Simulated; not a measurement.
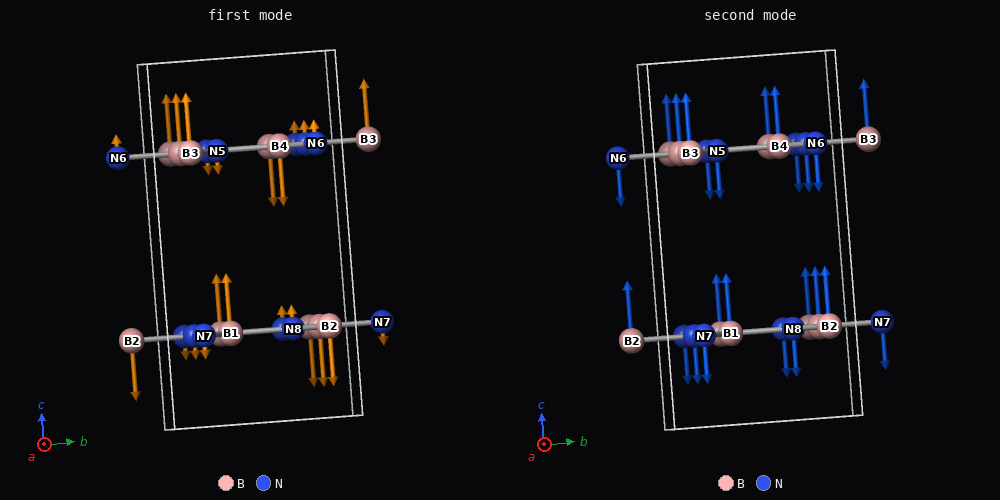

The system is BN (P6_3/mmc, No. 194; 8 atoms in the cell); the picture shows the reference structure; its two panels give the patterns of the first and the second mode as arrows. The energy is mapped over two normal modes frozen in (zone-centre modes of the 8-atom cell of this scan, which folds in the wave vector (0, 1/2, 0) of the primitive cell). The first coordinate is: amplitude of mode 11 (626 cm⁻¹), largest displacement; the second: amplitude of mode 13 (775 cm⁻¹), largest displacement. Nothing is relaxed (the cell and all other modes fixed). The scan uses an 11 × 11 grid; 36 points were computed and 85 follow by symmetry. Points are written as (first, second). Energies are in eV per cell, from the lowest grid point. Computed with DFT PBE, scalar-relativistic, plane waves, PAW. Settings: cutoff 520 eV, k-mesh 10×6×4 in the order of the run's cell vectors, gaussian smearing 0.05 eV, no spin polarisation.

Its coordinates:

```
CELL_PARAMETERS angstrom
2.51162 0.00000 0.00000
0.00000 4.35025 0.00000
0.00000 0.00000 8.42037
ATOMIC_POSITIONS crystal
B 0.00000 0.33333 0.25000
B 0.50000 0.83333 0.25000
B 0.50000 0.16667 0.75000
B 0.00000 0.66667 0.75000
N 0.00000 0.33333 0.75000
N 0.50000 0.83333 0.75000
N 0.50000 0.16667 0.25000
N 0.00000 0.66667 0.25000
```

Range: amplitude of mode 11 (626 cm⁻¹), largest displacement from −0.133 to 0.133 Å; amplitude of mode 13 (775 cm⁻¹), largest displacement from −0.084 to 0.084 Å.

Predict the map.

The lowest grid point is at (0.000 Å, 0.000 Å). It is the only kind of minimum in the scanned range. The highest grid point, (−0.133 Å, −0.084 Å), lies 1.22 eV above the lowest. The gap on the k-mesh is 4.4 eV at the lowest point and runs from 3.0 to 4.4 eV over the map.

| second ↓, first → | −0.133 | −0.106 | −0.080 | −0.053 | −0.027 | 0.000 | 0.027 | 0.053 | 0.080 | 0.106 | 0.133 |
| --- | --- | --- | --- | --- | --- | --- | --- | --- | --- | --- | --- |
| 0.084 | 1.22 | 1.00 | 0.82 | 0.70 | 0.62 | 0.60 | 0.62 | 0.70 | 0.82 | 1.00 | 1.22 |
| 0.067 | 1.00 | 0.78 | 0.60 | 0.48 | 0.41 | 0.38 | 0.41 | 0.48 | 0.60 | 0.78 | 1.00 |
| 0.050 | 0.83 | 0.61 | 0.43 | 0.31 | 0.24 | 0.22 | 0.24 | 0.31 | 0.43 | 0.61 | 0.83 |
| 0.034 | 0.70 | 0.48 | 0.31 | 0.19 | 0.12 | 0.10 | 0.12 | 0.19 | 0.31 | 0.48 | 0.70 |
| 0.017 | 0.63 | 0.41 | 0.24 | 0.12 | 0.05 | 0.02 | 0.05 | 0.12 | 0.24 | 0.41 | 0.63 |
| 0.000 | 0.61 | 0.39 | 0.22 | 0.10 | 0.02 | 0.00 | 0.02 | 0.10 | 0.22 | 0.39 | 0.61 |
| −0.017 | 0.63 | 0.41 | 0.24 | 0.12 | 0.05 | 0.02 | 0.05 | 0.12 | 0.24 | 0.41 | 0.63 |
| −0.034 | 0.70 | 0.48 | 0.31 | 0.19 | 0.12 | 0.10 | 0.12 | 0.19 | 0.31 | 0.48 | 0.70 |
| −0.050 | 0.83 | 0.61 | 0.43 | 0.31 | 0.24 | 0.22 | 0.24 | 0.31 | 0.43 | 0.61 | 0.83 |
| −0.067 | 1.00 | 0.78 | 0.60 | 0.48 | 0.41 | 0.38 | 0.41 | 0.48 | 0.60 | 0.78 | 1.00 |
| −0.084 | 1.22 | 1.00 | 0.82 | 0.70 | 0.62 | 0.60 | 0.62 | 0.70 | 0.82 | 1.00 | 1.22 |

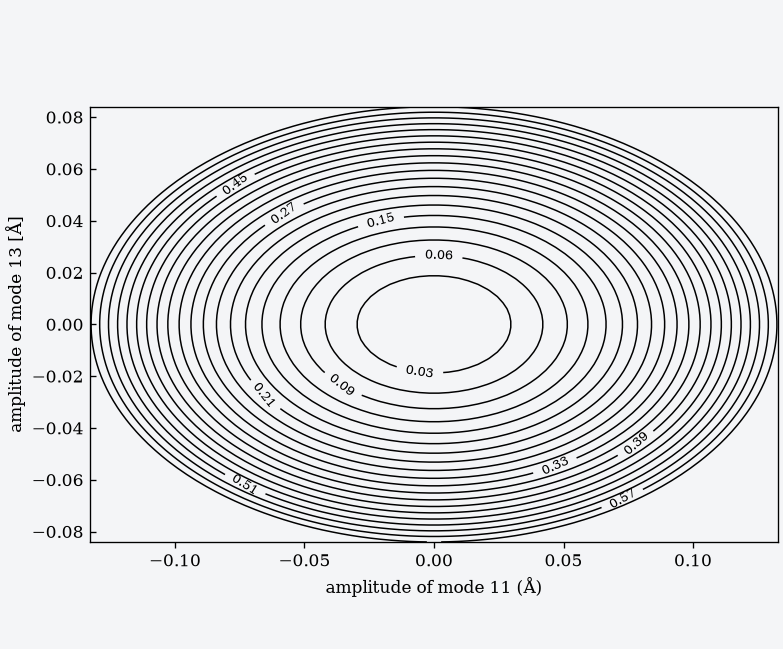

Drawn: contour lines labelled in eV (none above 0.6). Between grid points the surface is interpolated.

Each point was launched as `dft run input.yaml --threads 2 --pin off --max-ram 4096MiB --backend cpu --events-out ev --progress --plain --runs-dir out`. The whole map (36 points run) took 12 min on 2 threads of Arm Neoverse N1 (shared host).

PAW datasets: the set soft_1.
